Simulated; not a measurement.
```cif
data_structure
_symmetry_space_group_name_H-M 'P 1'
_symmetry_Int_Tables_number 1
_cell_length_a 12.6389
_cell_length_b 12.6389
_cell_length_c 16.9395
_cell_angle_alpha 90.000
_cell_angle_beta 90.000
_cell_angle_gamma 120.000
_cell_volume 2343.40
loop_
_atom_site_label
_atom_site_type_symbol
_atom_site_fract_x
_atom_site_fract_y
_atom_site_fract_z
_atom_site_occupancy
W1 W 0.41951 0.08745 0.00000 1
W2 W 0.16646 0.08292 0.00000 1
W3 W 0.91794 0.08745 0.00000 1
W4 W 0.66255 0.33049 0.00000 1
W5 W 0.41608 0.33392 0.00000 1
W6 W 0.16784 0.33392 0.00000 1
W7 W 0.91794 0.33049 0.00000 1
W8 W 0.66708 0.58354 0.00000 1
W9 W 0.41608 0.58216 0.00000 1
W10 W 0.16646 0.58354 0.00000 1
W11 W 0.91616 0.58232 0.00000 1
W12 W 0.66255 0.83206 0.00000 1
W13 W 0.41951 0.83206 0.00000 1
W14 W 0.16768 0.83384 0.00000 1
W15 W 0.91616 0.83384 0.00000 1
S1 S 0.83694 0.16847 0.90718 1
S2 S 0.58153 0.16847 0.90718 1
S3 S 0.33237 0.16736 0.90704 1
S4 S 0.08499 0.16736 0.90704 1
S5 S 0.83180 0.41360 0.90790 1
S6 S 0.58264 0.41763 0.90704 1
S7 S 0.33333 0.41667 0.90644 1
S8 S 0.08499 0.41763 0.90704 1
S9 S 0.83355 0.66677 0.90691 1
S10 S 0.58264 0.66501 0.90704 1
S11 S 0.33237 0.66501 0.90704 1
S12 S 0.08323 0.66677 0.90691 1
S13 S 0.83180 0.91820 0.90790 1
S14 S 0.58153 0.91306 0.90718 1
S15 S 0.33640 0.91820 0.90790 1
S16 S 0.08323 0.91645 0.90691 1
S17 S 0.83694 0.16847 0.09282 1
S18 S 0.58153 0.16847 0.09282 1
S19 S 0.33237 0.16736 0.09296 1
S20 S 0.08499 0.16736 0.09296 1
S21 S 0.83180 0.41360 0.09210 1
S22 S 0.58264 0.41763 0.09296 1
S23 S 0.33333 0.41667 0.09356 1
S24 S 0.08499 0.41763 0.09296 1
S25 S 0.83355 0.66677 0.09309 1
S26 S 0.58264 0.66501 0.09296 1
S27 S 0.33237 0.66501 0.09296 1
S28 S 0.08323 0.66677 0.09309 1
S29 S 0.83180 0.91820 0.09210 1
S30 S 0.58153 0.91306 0.09282 1
S31 S 0.33640 0.91820 0.09210 1
S32 S 0.08323 0.91645 0.09309 1
```

The program warned that a starting moment wasn't kept; spin-polarised, but the moments vanished.

The calculation used DFT PBE+D3(BJ), scalar-relativistic, plane waves, PAW.

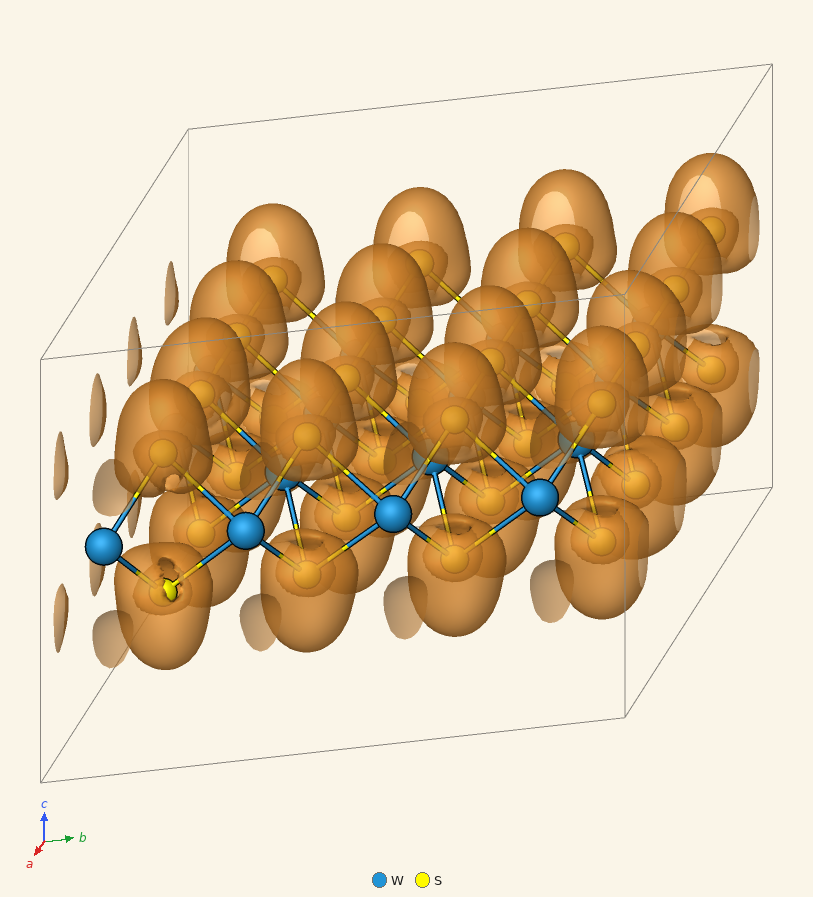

W15S32 (cell with a defect). Isosurface of the ELF at 0.75 (orange), seen at an oblique angle. Core shells and regions of very low density are left out. Sticks mark near contacts.

**Where are the electrons localised?**

The ELF exceeds this value in 32 regions wrapped around S (the valence shell of each), counted in one cell of 47 atoms. Counts are for one cell; the picture repeats the cell along the surface. Profiles from the grid: W–S (2.37 Å): the ELF peaks at about 0.85 in the valence shell of S, 0.8 Å from its nucleus, and is about 0.50 at the midpoint. W–S (2.41 Å): the ELF peaks at about 0.85 in the valence shell of S, 0.8 Å from its nucleus, and is about 0.50 at the midpoint.

**Metal or insulator at this level of theory?**

It is gapped, with a Kohn–Sham gap of 0.35 eV on the k-point mesh, an upper bound to the gap of this method.

Timing: a run of the PBE+D3(BJ) relaxation behind this (47 atoms in its input) took 5.5 min on 4 threads of Arm Neoverse V2, with a peak memory of 7.8 GiB. Command: `dft run input.yaml --threads 4 --pin off --max-ram 10240MiB --backend cpu --events-out ev --progress --plain --runs-dir out`. The host was shared, and the program was a development build.
